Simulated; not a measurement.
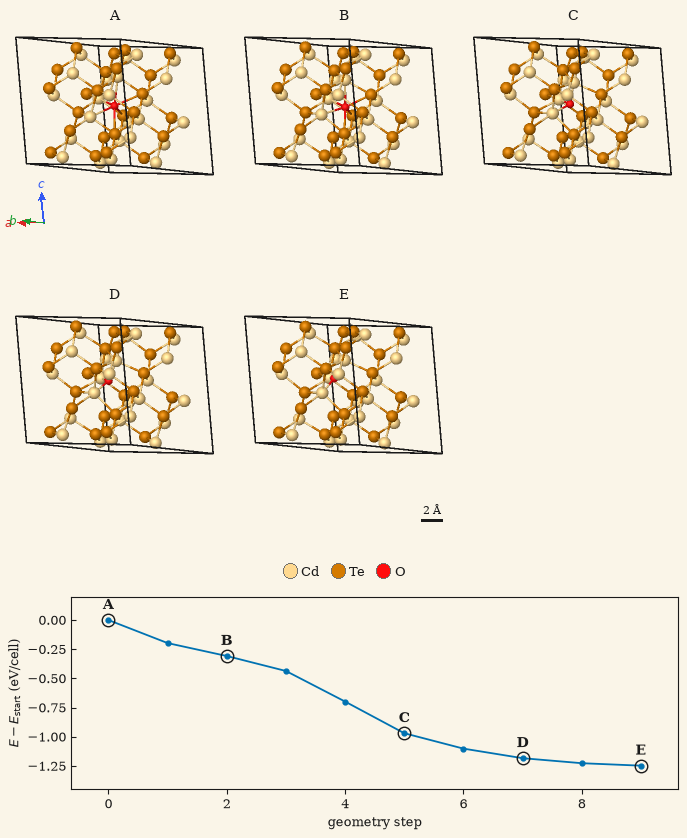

Frames of a relaxation of a defect cell of composition Cd$_{24}$Te$_{24}$O, marked on the history of the run. Style: ball-and-stick. Shown: the cell of the calculation (origin shifted), from a free direction.

Case: O interstitial, charge +0, atoms relaxed at the host's cell.

Method: DFT PBE, scalar-relativistic, plane waves, PAW. (plane-wave cutoff 420 eV; k-point mesh 2 × 2 × 2; occupations gaussian; smearing width 0.01 eV; mesh shifted by (0.5, 0.5, 0.5); no spin polarisation; atoms relaxed in a fixed cell; force threshold 0.025 eV/Å; at most 45 steps)

Describe the path.

The run was cut off at its time limit before it had confirmed the relaxation, so the last structure need not be the relaxed one. The largest move is that of the O atom, 1.08 Å along [1 1 1]. By element the largest moves are O 1.08 Å, Cd 0.52 Å, Te 0.29 Å. The cell stays as it was. Near-neighbour distances that change, for instance: Cd–O 3.058 → 2.204 Å, O–Te 3.058 → 3.787 Å, Cd–Te 2.866 → 3.109 Å, Cd–Te 2.866 → 2.918 Å. Bond angles that change, for instance: Cd–Te–Cd 109.3° → 81.2°, Te–Cd–Te 109.3° → 123.7°, Te–Cd–Te 109.3° → 96.5°. The energy falls by 1.247 eV per cell of the calculation in 9 geometry steps. Largest force component: 0.39 eV/Å at the start, 0.051 eV/Å at the end. From step 0 to 2: Cd atoms move most (0.39 Å), energy −0.308 eV per cell of the calculation. From step 2 to 5: the O atom moves most (0.50 Å), energy −0.661 eV per cell of the calculation. From step 5 to 7: the O atom moves most (0.39 Å), energy −0.214 eV per cell of the calculation. From step 7 to 9: the O atom moves most (0.40 Å), energy −64.1 meV per cell of the calculation.

Time and hardware: the PBE relaxation behind this (49 atoms in its input) was stopped at its time limit after 23 min of wall time on 4 threads of Intel Xeon Platinum 8488C (Sapphire Rapids), with a peak memory of 7.2 GiB. Launch command: `dft run input.yaml --threads 4 --pin off --max-ram 10240MiB --backend cpu --events-out ev --progress --plain --runs-dir out`. The machine was shared with other jobs. The program was a development build.
